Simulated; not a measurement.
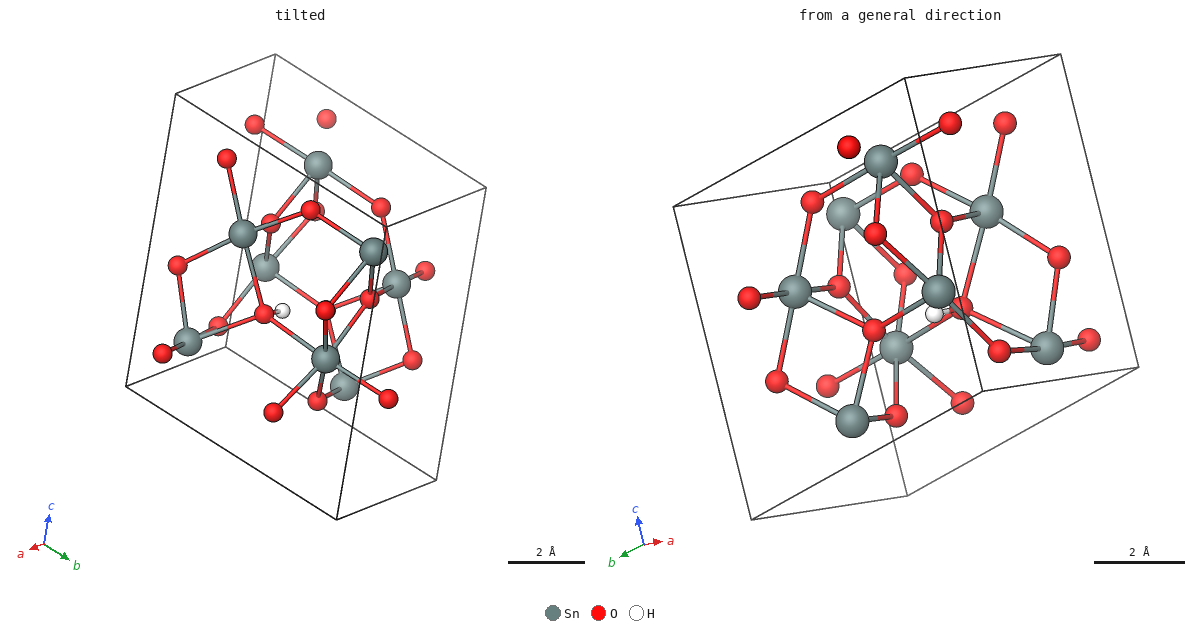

The figure gives a ball-and-stick picture of the atoms, viewed slightly off an axis and from a general direction. The frame is the supercell; atoms at its boundary are shown with their periodic copies. The host is SnO₂, in a cell of 24 sites, and the cell carries a charge of +1.

### Which defect is modelled here, and what are its neighbours?

An interstitial hydrogen atom. It is bonded to one O at about 1.0 Å.

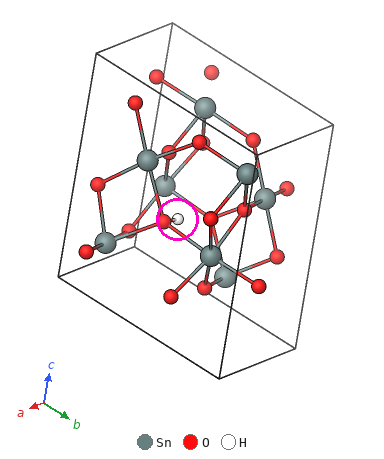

The same cell with a ring at the defect's site.

The atoms were relaxed in the host's cell with DFT PBE, scalar-relativistic, plane waves, PAW.

The PBE relaxation behind this (25 atoms in its input) took 2.2 min of wall time on 4 threads of AMD EPYC 7R43 (Zen 3), with a peak memory of 1.3 GiB. The machine was shared with other jobs. The program was a development build.
